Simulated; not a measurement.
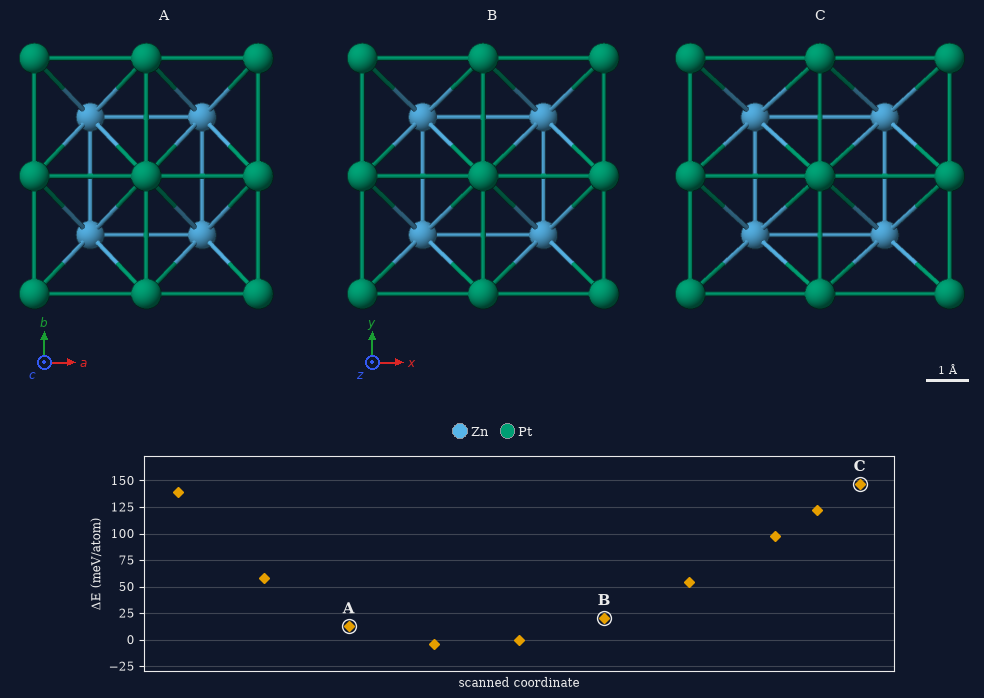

A scan of crystalline ZnPt (P4/mmm) along one coordinate. x, y and z are the Cartesian axes of the input. A ball-and-stick model of the cell of the calculation, repeated 2 × 2 × 2 with one cell outlined, seen along the c axis.

Computed with DFT PBEsol, scalar-relativistic, plane waves, PAW. Settings: plane-wave cutoff 420 eV; k-point mesh 16 × 16 × 14; occupations gaussian; smearing width 0.15 eV; no spin polarisation. Energies (free energies at the smearing named) are counted from the cell as listed in its source, which wasn't relaxed.

**Which coordinate changes from frame to frame?**

The cell is strained along x alone, with the atoms kept at their fractional coordinates. In the frames the strain is −0.05 (A), 0.025 (B), 0.10 (C). Of the computed points the lowest is at the strain −0.025, −4.2 meV/atom. The end points stand at 138.9 meV/atom (−0.10) and 147.1 meV/atom (0.10). The unrelaxed reference is under a pressure of −5.9 GPa, which tilts the curve. The distortion takes the space group from P4/mmm to Pmmm. At the strain −0.10 the cell of the drawing goes a 2.864 → 2.578 Å.

Timing: 10 of the runs behind this (PBEsol single point; inputs of 2 atoms) took 10 to 20 s of wall time each (median 13 s), on one thread of Arm Neoverse V2. Launch command: `dft run input.yaml --threads 1 --pin off --max-ram 2560MiB --backend cpu --events-out ev --progress --plain --runs-dir out`. The hosts were shared with other jobs. The program was a development build.
